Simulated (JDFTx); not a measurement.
# Geometry relaxation of FeO (part 2 of 2)

The same run, continued: FeO (Fm-3m, 2 atoms in the cell); Kohn-Sham DFT of a periodic cell, PBE with D3(BJ), PseudoDojo-SR-PBE-0.5-standard, spin-polarised (JDFTx 1.7.0 (patched build)); cutoff 1224.51 eV, 9×9×9 k-mesh, fermi-dirac of 0.05 eV, collinear spins. The structure derives from an entry of the Crystallography Open Database.

Geometry of the input (Å; fractional positions):
```
0.0000  2.1554  2.1554
2.1554  0.0000  2.1554
2.1554  2.1554  0.0000
Fe 0.0000  0.0000  0.0000
O  0.5000  0.5000  0.5000
```

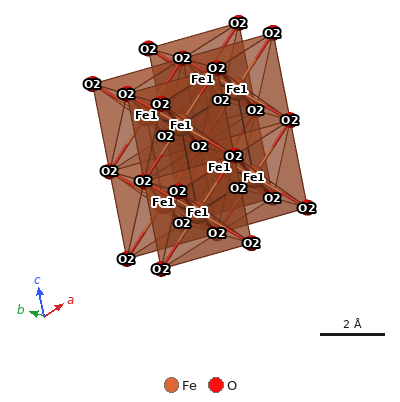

The geometry at step 2 of the log (polyhedral view of the cell of the calculation, seen slightly off an axis; polyhedra are completed across the faces of the cell; atoms are numbered from 1 in the order of the input).

### Log, continued
```
-------- Electronic minimization -----------
Will mix electronic density at each iteration.
	FillingsUpdate:  mu: +0.544896393  nElectrons: 22.000000  magneticMoment: [ Abs: 3.95431  Tot: +3.93586 ]
	FillingsUpdate:  mu: +0.557608190  nElectrons: 22.000000  magneticMoment: [ Abs: 4.01975  Tot: +4.00087 ]
SCF: Cycle:  0   F: -137.968995995390088   dF: +1.337e-04   |Residual|: 1.240e-02   |deigs|: 3.327e-04
	FillingsUpdate:  mu: +0.555565276  nElectrons: 22.000000  magneticMoment: [ Abs: 4.01935  Tot: +4.00037 ]
SCF: Cycle:  1   F: -137.969147286298977   dF: -1.513e-04   |Residual|: 6.889e-03   |deigs|: 2.276e-03
	FillingsUpdate:  mu: +0.556363019  nElectrons: 22.000000  magneticMoment: [ Abs: 4.01867  Tot: +4.00017 ]
SCF: Cycle:  2   F: -137.969195479498410   dF: -4.819e-05   |Residual|: 6.750e-04   |deigs|: 8.494e-04
	FillingsUpdate:  mu: +0.556448614  nElectrons: 22.000000  magneticMoment: [ Abs: 4.01859  Tot: +4.00017 ]
SCF: Cycle:  3   F: -137.969196006026550   dF: -5.265e-07   |Residual|: 2.076e-04   |deigs|: 9.683e-05
	FillingsUpdate:  mu: +0.556447388  nElectrons: 22.000000  magneticMoment: [ Abs: 4.01864  Tot: +4.00017 ]
SCF: Cycle:  4   F: -137.969196047251074   dF: -4.122e-08   |Residual|: 1.317e-04   |deigs|: 6.315e-06
	FillingsUpdate:  mu: +0.556435938  nElectrons: 22.000000  magneticMoment: [ Abs: 4.01865  Tot: +4.00016 ]
SCF: Cycle:  5   F: -137.969196064446948   dF: -1.720e-08   |Residual|: 7.023e-05   |deigs|: 1.372e-05
	FillingsUpdate:  mu: +0.556426417  nElectrons: 22.000000  magneticMoment: [ Abs: 4.01864  Tot: +4.00016 ]
SCF: Cycle:  6   F: -137.969196067293552   dF: -2.847e-09   |Residual|: 1.972e-05   |deigs|: 1.026e-05
	FillingsUpdate:  mu: +0.556429786  nElectrons: 22.000000  magneticMoment: [ Abs: 4.01865  Tot: +4.00016 ]
SCF: Cycle:  7   F: -137.969196068176672   dF: -8.831e-10   |Residual|: 9.405e-06   |deigs|: 3.879e-05
	FillingsUpdate:  mu: +0.556429867  nElectrons: 22.000000  magneticMoment: [ Abs: 4.01865  Tot: +4.00016 ]
SCF: Cycle:  8   F: -137.969196068307923   dF: -1.313e-10   |Residual|: 7.084e-06   |deigs|: 8.024e-05
SCF: Converged (|Delta E|<1.000000e-09 for 2 iters).

Setting wave functions to eigenvectors of Hamiltonian

Computing DFT-D3 correction:
# coordination-number Fe 6.531
# coordination-number O 3.988
# diagonal-C6 Fe 109.50
# diagonal-C6 O 10.37
EvdW_6 =   -0.009235
EvdW_8 =   -0.005750
# Lattice vectors:
R =
[            0      4.04185      4.04185  ]
[      4.04185            0      4.04185  ]
[      4.04185      4.04185            0  ]
unit cell volume = 132.06

# Strain tensor in Cartesian coordinates:
[   -0.0076767            0            0  ]
[            0   -0.0076767            0  ]
[            0            0   -0.0076767  ]

# Stress tensor in Cartesian coordinates [Eh/a0^3]:
[  1.33317e-07            0            0  ]
[            0  1.33317e-07            0  ]
[            0            0  1.33317e-07  ]

# Ionic positions in cartesian coordinates:
ion Fe  -0.000000000000000   0.000000000000000   0.000000000000000 1
ion O   4.041847621661285   4.041847621661285   4.041847621661285 1

# Forces in Cartesian coordinates:
force Fe   0.000000000000000   0.000000000000000  -0.000000000000000 1
force O   0.000000000000000  -0.000000000000000   0.000000000000000 1

# Energy components:
   Eewald =      -95.7488124512522063
       EH =       37.1962834639592401
     Eloc =     -120.6474167018465664
      Enl =       -9.7614219933475059
     EvdW =       -0.0149847834356005
      Exc =      -22.0368322328903332
 Exc_core =        3.9103883320271402
       KE =       69.1339633147018731
-------------------------------------
     Etot =     -137.9688330520839656
       TS =        0.0003630162239510
-------------------------------------
        F =     -137.9691960683079230

LatticeMinimize: Iter:   2  F: -137.969196068307923  |grad|_K:  5.942e-06  alpha:  1.000e+00  linmin: -1.000e+00

#--- Lowdin population analysis ---
# oxidation-state Fe +1.160
# magnetic-moments Fe +3.629
# oxidation-state O -1.029
# magnetic-moments O +0.381

Computing DFT-D3 correction:
# coordination-number Fe 6.531
# coordination-number O 3.988
# diagonal-C6 Fe 109.50
# diagonal-C6 O 10.37
EvdW_6 =   -0.009235
EvdW_8 =   -0.005750

-------- Electronic minimization -----------
Will mix electronic density at each iteration.
	FillingsUpdate:  mu: +0.556429867  nElectrons: 22.000000  magneticMoment: [ Abs: 4.01857  Tot: +4.00009 ]
	FillingsUpdate:  mu: +0.556442280  nElectrons: 22.000000  magneticMoment: [ Abs: 4.01865  Tot: +4.00016 ]
SCF: Cycle:  0   F: -137.969196068953721   dF: -2.294e-11   |Residual|: 3.582e-06   |deigs|: 1.929e-05
	FillingsUpdate:  mu: +0.556442320  nElectrons: 22.000000  magneticMoment: [ Abs: 4.01865  Tot: +4.00016 ]
SCF: Cycle:  1   F: -137.969196069049246   dF: -9.553e-11   |Residual|: 3.492e-06   |deigs|: 3.216e-05
SCF: Converged (|Delta E|<1.000000e-09 for 2 iters).

Setting wave functions to eigenvectors of Hamiltonian

Computing DFT-D3 correction:
# coordination-number Fe 6.531
# coordination-number O 3.988
# diagonal-C6 Fe 109.50
# diagonal-C6 O 10.37
EvdW_6 =   -0.009235
EvdW_8 =   -0.005750
LatticeMinimize: 	Wolfe criterion not satisfied: alpha: 1  (E-E0)/|gdotd0|: -2.21492  gdotd/gdotd0: 1.84495 (taking cubic step)

Computing DFT-D3 correction:
# coordination-number Fe 6.531
# coordination-number O 3.988
# diagonal-C6 Fe 109.50
# diagonal-C6 O 10.37
EvdW_6 =   -0.009235
EvdW_8 =   -0.005750

-------- Electronic minimization -----------
Will mix electronic density at each iteration.
	FillingsUpdate:  mu: +0.556442320  nElectrons: 22.000000  magneticMoment: [ Abs: 4.01862  Tot: +4.00014 ]
	FillingsUpdate:  mu: +0.556447556  nElectrons: 22.000000  magneticMoment: [ Abs: 4.01865  Tot: +4.00016 ]
SCF: Cycle:  0   F: -137.969196069197466   dF: +2.018e-12   |Residual|: 1.953e-06   |deigs|: 1.518e-05
	FillingsUpdate:  mu: +0.556447051  nElectrons: 22.000000  magneticMoment: [ Abs: 4.01865  Tot: +4.00016 ]
SCF: Cycle:  1   F: -137.969196069214945   dF: -1.748e-11   |Residual|: 1.799e-06   |deigs|: 4.054e-05
	FillingsUpdate:  mu: +0.556446977  nElectrons: 22.000000  magneticMoment: [ Abs: 4.01865  Tot: +4.00016 ]
SCF: Cycle:  2   F: -137.969196069213524   dF: +1.421e-12   |Residual|: 9.002e-07   |deigs|: 2.578e-05
	FillingsUpdate:  mu: +0.556446848  nElectrons: 22.000000  magneticMoment: [ Abs: 4.01865  Tot: +4.00016 ]
SCF: Cycle:  3   F: -137.969196069213694   dF: -1.705e-13   |Residual|: 1.549e-07   |deigs|: 1.080e-05
	FillingsUpdate:  mu: +0.556446880  nElectrons: 22.000000  magneticMoment: [ Abs: 4.01865  Tot: +4.00016 ]
SCF: Cycle:  4   F: -137.969196069215059   dF: -1.364e-12   |Residual|: 1.578e-07   |deigs|: 1.100e-04
SCF: Converged (|Delta E|<1.000000e-09 for 2 iters).

Setting wave functions to eigenvectors of Hamiltonian

Computing DFT-D3 correction:
# coordination-number Fe 6.531
# coordination-number O 3.988
# diagonal-C6 Fe 109.50
# diagonal-C6 O 10.37
EvdW_6 =   -0.009235
EvdW_8 =   -0.005750
LatticeMinimize: 	Wolfe criterion not satisfied: alpha: 1.33523  (E-E0)/|gdotd0|: -2.71034  gdotd/gdotd0: 1.2808 (taking cubic step)

Computing DFT-D3 correction:
# coordination-number Fe 6.531
# coordination-number O 3.988
# diagonal-C6 Fe 109.50
# diagonal-C6 O 10.37
EvdW_6 =   -0.009235
EvdW_8 =   -0.005750

-------- Electronic minimization -----------
Will mix electronic density at each iteration.
	FillingsUpdate:  mu: +0.556446880  nElectrons: 22.000000  magneticMoment: [ Abs: 4.01860  Tot: +4.00011 ]
	FillingsUpdate:  mu: +0.556456773  nElectrons: 22.000000  magneticMoment: [ Abs: 4.01865  Tot: +4.00016 ]
SCF: Cycle:  0   F: -137.969196069336789   dF: +5.048e-11   |Residual|: 6.987e-06   |deigs|: 4.981e-05
	FillingsUpdate:  mu: +0.556455508  nElectrons: 22.000000  magneticMoment: [ Abs: 4.01865  Tot: +4.00016 ]
SCF: Cycle:  1   F: -137.969196069420803   dF: -8.401e-11   |Residual|: 3.341e-06   |deigs|: 2.643e-05
	FillingsUpdate:  mu: +0.556455879  nElectrons: 22.000000  magneticMoment: [ Abs: 4.01865  Tot: +4.00016 ]
SCF: Cycle:  2   F: -137.969196069426118   dF: -5.315e-12   |Residual|: 8.311e-07   |deigs|: 1.753e-05
SCF: Converged (|Delta E|<1.000000e-09 for 2 iters).

Setting wave functions to eigenvectors of Hamiltonian

Computing DFT-D3 correction:
# coordination-number Fe 6.531
# coordination-number O 3.988
# diagonal-C6 Fe 109.50
# diagonal-C6 O 10.37
EvdW_6 =   -0.009235
EvdW_8 =   -0.005750
# Lattice vectors:
R =
[            0       4.0418       4.0418  ]
[       4.0418            0       4.0418  ]
[       4.0418       4.0418            0  ]
unit cell volume = 132.055

# Strain tensor in Cartesian coordinates:
[  -0.00768931            0            0  ]
[            0  -0.00768931            0  ]
[            0            0  -0.00768931  ]

# Stress tensor in Cartesian coordinates [Eh/a0^3]:
[  9.44675e-08            0            0  ]
[            0  9.44675e-08            0  ]
[            0            0  9.44675e-08  ]

# Ionic positions in cartesian coordinates:
ion Fe  -0.000000000000000   0.000000000000000   0.000000000000000 1
ion O   4.041796251423161   4.041796251423161   4.041796251423161 1

# Forces in Cartesian coordinates:
force Fe   0.000000000000000   0.000000000000000   0.000000000000000 1
force O   0.000000000000000   0.000000000000000  -0.000000000000000 1

# Energy components:
   Eewald =      -95.7500293951535184
       EH =       37.1956389679219157
     Eloc =     -120.6456112287905711
      Enl =       -9.7614325961417379
     EvdW =       -0.0149853727277617
      Exc =      -22.0368585395311740
 Exc_core =        3.9103883321694592
       KE =       69.1340567570128428
-------------------------------------
     Etot =     -137.9688330752405534
       TS =        0.0003629941855750
-------------------------------------
        F =     -137.9691960694261184

LatticeMinimize: Iter:   3  F: -137.969196069426118  |grad|_K:  4.210e-06  alpha:  2.006e+00  linmin: -1.000e+00

#--- Lowdin population analysis ---
# oxidation-state Fe +1.160
# magnetic-moments Fe +3.629
# oxidation-state O -1.029
# magnetic-moments O +0.381

Computing DFT-D3 correction:
# coordination-number Fe 6.533
# coordination-number O 3.989
# diagonal-C6 Fe 109.50
# diagonal-C6 O 10.37
EvdW_6 =   -0.009236
EvdW_8 =   -0.005751

-------- Electronic minimization -----------
Will mix electronic density at each iteration.
	FillingsUpdate:  mu: +0.556455879  nElectrons: 22.000000  magneticMoment: [ Abs: 4.01833  Tot: +3.99985 ]
	FillingsUpdate:  mu: +0.556516763  nElectrons: 22.000000  magneticMoment: [ Abs: 4.01865  Tot: +4.00016 ]
SCF: Cycle:  0   F: -137.969196064248735   dF: +1.892e-09   |Residual|: 4.362e-05   |deigs|: 1.062e-05
	FillingsUpdate:  mu: +0.556508761  nElectrons: 22.000000  magneticMoment: [ Abs: 4.01865  Tot: +4.00016 ]
SCF: Cycle:  1   F: -137.969196067382711   dF: -3.134e-09   |Residual|: 2.046e-05   |deigs|: 1.549e-05
	FillingsUpdate:  mu: +0.556511018  nElectrons: 22.000000  magneticMoment: [ Abs: 4.01865  Tot: +4.00016 ]
SCF: Cycle:  2   F: -137.969196067620999   dF: -2.383e-10   |Residual|: 5.080e-06   |deigs|: 1.554e-05
	FillingsUpdate:  mu: +0.556511120  nElectrons: 22.000000  magneticMoment: [ Abs: 4.01864  Tot: +4.00016 ]
SCF: Cycle:  3   F: -137.969196067630691   dF: -9.692e-12   |Residual|: 1.695e-06   |deigs|: 1.160e-05
SCF: Converged (|Delta E|<1.000000e-09 for 2 iters).

Setting wave functions to eigenvectors of Hamiltonian

Computing DFT-D3 correction:
# coordination-number Fe 6.533
# coordination-number O 3.989
# diagonal-C6 Fe 109.50
# diagonal-C6 O 10.37
EvdW_6 =   -0.009236
EvdW_8 =   -0.005751
LatticeMinimize: 	Wolfe criterion not satisfied: alpha: 1  (E-E0)/|gdotd0|: 1.84505  gdotd/gdotd0: -4.57747 (taking cubic step)

Computing DFT-D3 correction:
# coordination-number Fe 6.532
# coordination-number O 3.988
# diagonal-C6 Fe 109.50
# diagonal-C6 O 10.37
EvdW_6 =   -0.009235
EvdW_8 =   -0.005750

-------- Electronic minimization -----------
Will mix electronic density at each iteration.
	FillingsUpdate:  mu: +0.556511120  nElectrons: 22.000000  magneticMoment: [ Abs: 4.01890  Tot: +4.00042 ]
	FillingsUpdate:  mu: +0.556461072  nElectrons: 22.000000  magneticMoment: [ Abs: 4.01864  Tot: +4.00016 ]
SCF: Cycle:  0   F: -137.969196067364805   dF: +1.157e-09   |Residual|: 3.441e-05   |deigs|: 6.951e-06
	FillingsUpdate:  mu: +0.556467318  nElectrons: 22.000000  magneticMoment: [ Abs: 4.01865  Tot: +4.00016 ]
SCF: Cycle:  1   F: -137.969196069343809   dF: -1.979e-09   |Residual|: 1.609e-05   |deigs|: 1.073e-05
	FillingsUpdate:  mu: +0.556465484  nElectrons: 22.000000  magneticMoment: [ Abs: 4.01865  Tot: +4.00016 ]
SCF: Cycle:  2   F: -137.969196069490295   dF: -1.465e-10   |Residual|: 4.030e-06   |deigs|: 8.776e-06
	FillingsUpdate:  mu: +0.556465269  nElectrons: 22.000000  magneticMoment: [ Abs: 4.01865  Tot: +4.00016 ]
SCF: Cycle:  3   F: -137.969196069494330   dF: -4.036e-12   |Residual|: 1.290e-06   |deigs|: 6.046e-06
SCF: Converged (|Delta E|<1.000000e-09 for 2 iters).

Setting wave functions to eigenvectors of Hamiltonian

Computing DFT-D3 correction:
# coordination-number Fe 6.532
# coordination-number O 3.988
# diagonal-C6 Fe 109.50
# diagonal-C6 O 10.37
EvdW_6 =   -0.009235
EvdW_8 =   -0.005750
# Lattice vectors:
R =
[            0      4.04178      4.04178  ]
[      4.04178            0      4.04178  ]
[      4.04178      4.04178            0  ]
unit cell volume = 132.053

# Strain tensor in Cartesian coordinates:
[  -0.00769371            0            0  ]
[            0  -0.00769371            0  ]
[            0            0  -0.00769371  ]

# Stress tensor in Cartesian coordinates [Eh/a0^3]:
[   5.0265e-09            0            0  ]
[            0   5.0265e-09            0  ]
[            0            0   5.0265e-09  ]

# Ionic positions in cartesian coordinates:
ion Fe  -0.000000000000000   0.000000000000000   0.000000000000000 1
ion O   4.041778307887564   4.041778307887564   4.041778307887565 1

# Forces in Cartesian coordinates:
force Fe  -0.000000000000000   0.000000000000000  -0.000000000000000 1
force O  -0.000000000000000  -0.000000000000000  -0.000000000000000 1

# Energy components:
   Eewald =      -95.7504544788494201
       EH =       37.1954014706349767
     Eloc =     -120.6449613044216989
      Enl =       -9.7614350732800510
     EvdW =       -0.0149855785740315
      Exc =      -22.0368667471938231
 Exc_core =        3.9103883322176993
       KE =       69.1340802956006399
-------------------------------------
     Etot =     -137.9688330838656611
       TS =        0.0003629856286620
-------------------------------------
        F =     -137.9691960694943305

LatticeMinimize: Iter:   4  F: -137.969196069494330  |grad|_K:  2.240e-07  alpha:  1.707e-01  linmin: -1.000e+00
LatticeMinimize: Converged (|Delta F|<1.000000e-06 for 2 iters).

#--- Lowdin population analysis ---
# oxidation-state Fe +1.160
# magnetic-moments Fe +3.629
# oxidation-state O -1.029
# magnetic-moments O +0.381

Dumping 'run.eigStats' ...
	eMin: -2.746485 at state 0 ( [ +0.000000 +0.000000 +0.000000 ] spin 1 )
	HOMO: +0.555955 at state 41 ( [ +0.000000 +0.111111 +0.222222 ] spin -1 )
	mu  : +0.556465
	LUMO: +0.561189 at state 38 ( [ +0.000000 +0.000000 +0.333333 ] spin -1 )
	eMax: +1.557353 at state 58 ( [ +0.000000 +0.444444 +0.444444 ] spin -1 )
	HOMO-LUMO gap: +0.005234
	Optical gap  : +0.007772 at state 53 ( [ +0.000000 +0.222222 -0.222222 ] spin -1 )
Done!
```

### Trajectory as extended XYZ (Å, eV, eV/Å), 5 frames, from step=0 to step=4
```
2
Lattice="0.0000 2.1554 2.1554 2.1554 0.0000 2.1554 2.1554 2.1554 0.0000" Properties=species:S:1:pos:R:3:forces:R:3 step=0 energy=-3754.32681
Fe    0.0000    0.0000    0.0000    0.0000   0.0000   0.0000
O     2.1554    2.1554    2.1554    0.0000   0.0000   0.0000
2
Lattice="0.0000 2.1506 2.1506 2.1506 0.0000 2.1506 2.1506 2.1506 0.0000" Properties=species:S:1:pos:R:3:forces:R:3 step=1 energy=-3754.32991
Fe    0.0000    0.0000    0.0000    0.0000   0.0000   0.0000
O     2.1506    2.1506    2.1506    0.0000   0.0000   0.0000
2
Lattice="0.0000 2.1389 2.1389 2.1389 0.0000 2.1389 2.1389 2.1389 0.0000" Properties=species:S:1:pos:R:3:forces:R:3 step=2 energy=-3754.33308
Fe    0.0000    0.0000    0.0000    0.0000   0.0000   0.0000
O     2.1389    2.1389    2.1389    0.0000   0.0000   0.0000
2
Lattice="0.0000 2.1388 2.1388 2.1388 0.0000 2.1388 2.1388 2.1388 0.0000" Properties=species:S:1:pos:R:3:forces:R:3 step=3 energy=-3754.33308
Fe    0.0000    0.0000    0.0000    0.0000   0.0000   0.0000
O     2.1388    2.1388    2.1388    0.0000   0.0000   0.0000
2
Lattice="0.0000 2.1388 2.1388 2.1388 0.0000 2.1388 2.1388 2.1388 0.0000" Properties=species:S:1:pos:R:3:forces:R:3 step=4 energy=-3754.33308
Fe    0.0000    0.0000    0.0000    0.0000   0.0000   0.0000
O     2.1388    2.1388    2.1388    0.0000   0.0000   0.0000
```

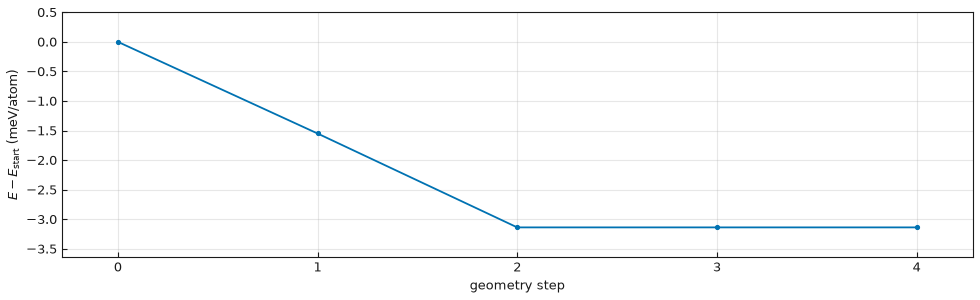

Progress of the relaxation, step by step (steps are counted from 0).

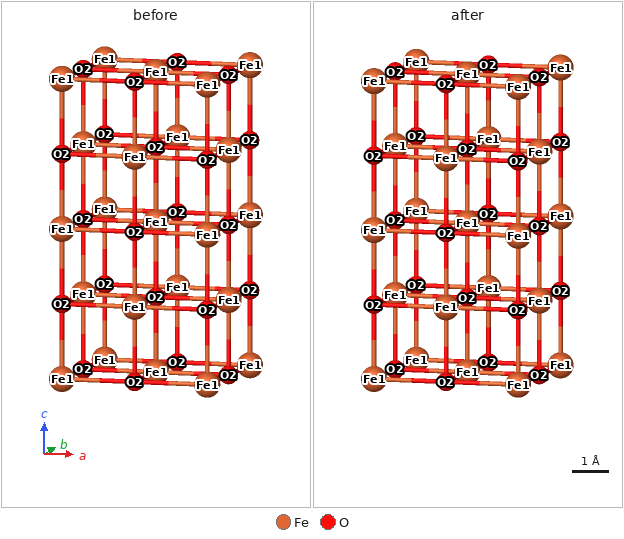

Before (left) and after (right) the relaxation, at one scale (ball-and-stick view of the cell 4 times as large as that of the calculation, set on its symmetry axes, repeated 1 × 1 × 2, seen slightly off an axis). The energy falls by 3.1 meV per atom in 4 geometry steps. All forces vanish by symmetry, so only the cell relaxes. No atom moves by more than 0.005 Å relative to the cell. The volume changes by −2.3 %, with a = b = c 4.311 → 4.278 Å (−0.8 %). Distances before and after: Fe1–O2 2.155 → 2.139 Å. The space group stays Fm-3m (No. 225). (Atoms are counted from 1 in the order of the input.)

The command was `jdftx -c 1 -i FeO.in -o FeO.out`.
